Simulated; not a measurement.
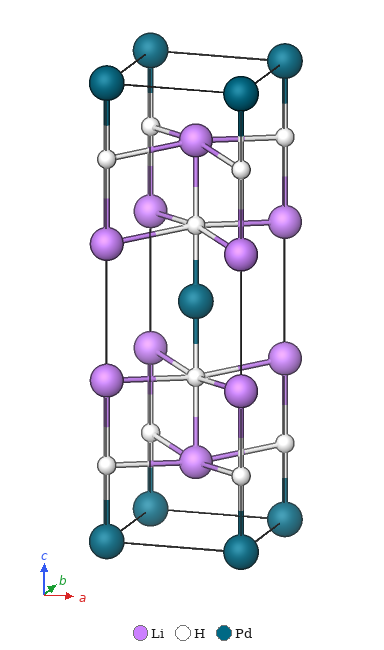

Crystal structure, ball-and-stick style, seen slightly off an axis. The conventional unit cell is outlined; an atom on or near a face, edge or corner is repeated at each equivalent position. Cell: a = 3.01 Å, b = 3.01 Å, c = 10.08 Å, α = 90.00°, β = 90.00°, γ = 90.00°.

Source of the structure: a structure listed in the Materials Project. Earlier steps of the study may have refined or changed the cell and positions. It went into a calculation with the program.

> What structure is drawn here?

The stoichiometry is Li$_{2}$H$_{2}$Pd. Its lattice is body-centred tetragonal, its space group I4/mmm (No. 139). One cell contains 4 Li, 4 H, 2 Pd, 10 atoms in all. The coordination, counted out to bonding distance, is Li 5, H 6 and Pd 2. Some metal-metal contacts may not be counted.

Electronic-structure method: unnamed code, DFT PBE+D3(BJ), scalar-relativistic, plane waves, PAW. Parameters: a basis cut at 420 eV, k-points about 0.18 Å⁻¹ apart, Gaussian smearing of 0.1 eV, no spin polarisation.

> How large a gap does the method give, if there is one?

No gap: in this calculation bands cross the Fermi level.

> What are the atomic charges by Bader's partition?

Li +0.85 e; H -0.53 e; Pd -0.64 e.

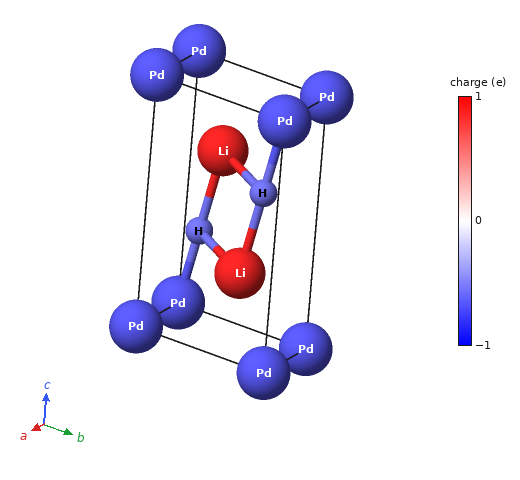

The atoms coloured by those charges. The run's cell of 5 atoms is drawn in a reduced setting, so axes and origin can differ from the first picture.

> Does this geometry sit at a stationary point of the energy?

Yes. All forces vanish to within 0.01 eV/Å. The pressure is 0.0 GPa, close to zero.

Time and hardware: the PBE+D3(BJ) single point behind this (5 atoms in its input) took 1.8 min (wall time) on one thread of Intel Xeon Platinum 8259CL (Skylake/Cascade Lake), with a peak memory of 0.95 GiB. Command: `dft run input.yaml --threads 1 --pin off --max-ram 2560MiB --backend cpu --events-out ev --progress --plain --runs-dir out`. The host was shared with other jobs. The program was a development build.
